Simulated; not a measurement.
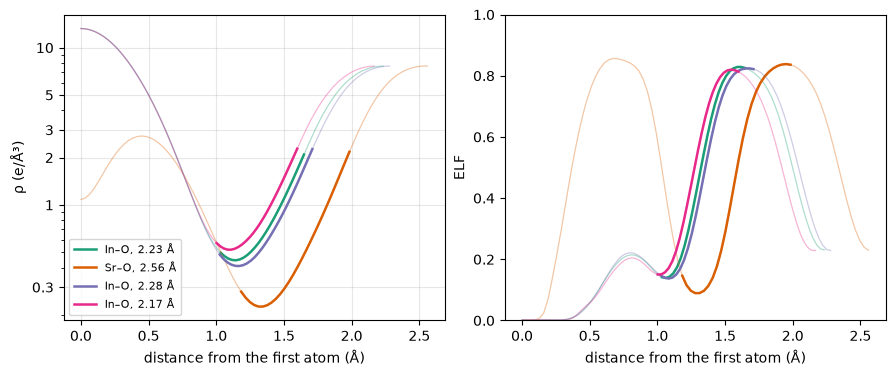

Figure 1: SrIn2O4. Valence charge density (pseudo) and ELF along straight lines between neighbouring atoms. Thin, pale parts lie inside the atomic spheres.

Space group Pnma.

These are results of an electronic-structure code, DFT PBE, spin-orbit coupling, plane waves, PAW, not measurements.

The density is the valence pseudo-density of a PAW calculation; it isn't the true density close to the nuclei.

### Compare the contacts.

In–O (2.23 Å): ρ is about 0.45 e/Å³ halfway; the ELF peaks at about 0.85 in the valence shell of O, 0.6 Å from its nucleus, and is about 0.15 at the midpoint: no shared electron pair shows on this line.
Sr–O (2.56 Å): ρ at the midpoint is about 0.23 e/Å³; the ELF is about 0.10 at the midpoint; an ionic contact with no shared pair.
In–O (2.28 Å): the density is about 0.41 e/Å³ at the midpoint; the ELF peaks at about 0.80 in the valence shell of O, 0.6 Å from its nucleus, and drops to about 0.15 between the two atoms; no shared electron pair shows on this line.
In–O (2.17 Å): ρ at the midpoint is about 0.52 e/Å³; the ELF peaks at about 0.80 in the valence shell of O, 0.6 Å from its nucleus, and is about 0.15 at the midpoint; no shared electron pair shows on this line.

Time and hardware: the PBE single point with spin-orbit coupling behind this (28 atoms in its input) took 36 min of wall time on 8 threads of Arm Neoverse V1, with a peak memory of 17 GiB. The command was `dft run input.yaml --threads 8 --pin off --max-ram 22528MiB --backend cpu --events-out ev --progress --plain --runs-dir out`. The host was shared with other jobs. The program was a development build.
